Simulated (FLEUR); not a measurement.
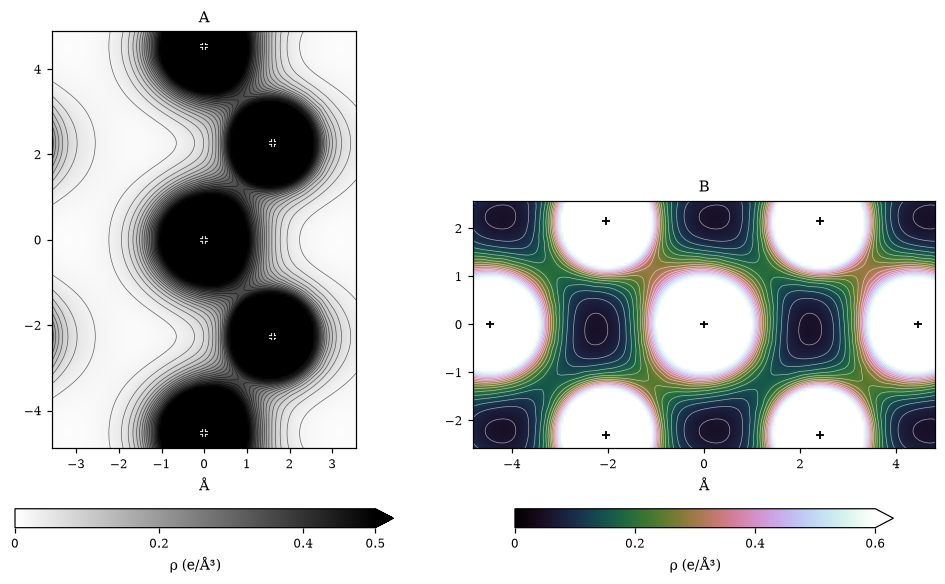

The electron density of 2 systems, each on a plane through atoms (crosses mark nuclei in the plane).

These are results of Kohn-Sham DFT of a periodic cell, PW91, all-electron in FLEUR, not measurements.

System 1: CdTe, the (110) plane of the conventional cell. Space group F-43m.

```xyz
8
Lattice="6.4100 0.0000 0.0000 0.0000 0.0000 -6.4100 0.0000 6.4100 0.0000" Properties=species:S:1:pos:R:3 pbc="T T T"
Te    4.8075    1.6025   -4.8075
Te    1.6025    4.8075   -4.8075
Te    1.6025    1.6025   -1.6025
Te    4.8075    4.8075   -1.6025
Cd    3.2050    0.0000   -3.2050
Cd    0.0000    3.2050   -3.2050
Cd    0.0000    0.0000    0.0000
Cd    3.2050    3.2050    0.0000
```

System 2: SnTe, the (011) plane of the conventional cell. Space group P1; changed on purpose from its base cell (atoms moved at random by about 0.15 A).

```
CELL_PARAMETERS angstrom
-3.15085 0.00000 -3.15085
-3.15085 3.15085 0.00000
0.00000 3.15085 -3.15085
ATOMIC_POSITIONS crystal
Te 0.48901 0.50896 0.46835
Sn 0.02310 0.99789 0.99289
```

> Match each panel to its system.

Panel A is system 1, CdTe: the plane holds Te and Cd. Cd–Te (2.78 Å): ρ at the midpoint is about 0.37 e/Å³. Panel B is system 2, SnTe: the plane holds Te and Sn. Sn–Te (2.97 Å): ρ is about 0.3 e/Å³ halfway.

Time and hardware: of two timed runs behind this (inputs of 2 atoms), the shorter took 73 s of wall time and the longer 4.8 min, on one thread of Intel Xeon 6975P-C (Granite Rapids) or Intel Xeon Platinum 8175M (Skylake/Cascade Lake). Of these: PW91 band structure, 73 s. Launch command of the longer: `inpgen -f crystal.txt -profile moderate; fleur; fleur (dos)`. The hosts were shared with other jobs.
